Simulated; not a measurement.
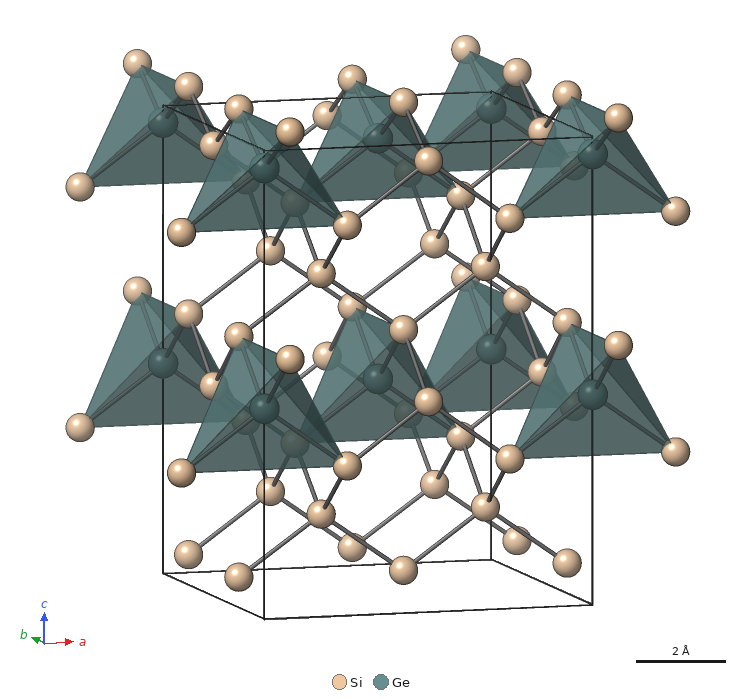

Polyhedral model, viewed slightly off an axis. The conventional unit cell is outlined; an atom on or near a face, edge or corner is repeated at each equivalent position. Some neighbours outside the box are added.

Si$_{7}$Ge, space group Cmm2 (No. 35), a = 7.73 Å, b = 7.73 Å, c = 10.64 Å, α = 90.00°, β = 90.00°, γ = 90.00°.

Computational set-up: DFT r2SCAN, scalar-relativistic, plane waves, PAW, a 500 eV plane-wave basis, k-points about 0.20 Å⁻¹ apart, Gaussian smearing of 0.05 eV, no spin polarisation.

### What is the electronic character?

A semiconductor at this level, with a gap of 0.19 eV on the k-mesh (the true edges may lie between mesh points, so the gap can be somewhat smaller).

### Give the pressure and its sign.

The computed pressure is 3.2 GPa (compressed: it would expand). The stress isn't hydrostatic: its largest component is 4.3 GPa in size.

Starting structure: a structure listed in the Materials Project. The cell was then strained or its atoms displaced on purpose. It went into a calculation with the program.

At this level of theory the run's own cell isn't at rest (force components up to 2.6 eV/Å), so its distances can differ from those at equilibrium, the more so the softer the solid.

Time and hardware: the r2SCAN single point behind this (16 atoms in its input) took 21 s of wall time on 2 threads of Intel Xeon 6975P-C (Granite Rapids), with a peak memory of 1.2 GiB. The command was `dft run input.yaml --threads 2 --pin off --max-ram 5120MiB --backend cpu --events-out ev --progress --plain --runs-dir out`. The host was shared, and the program was a development build.
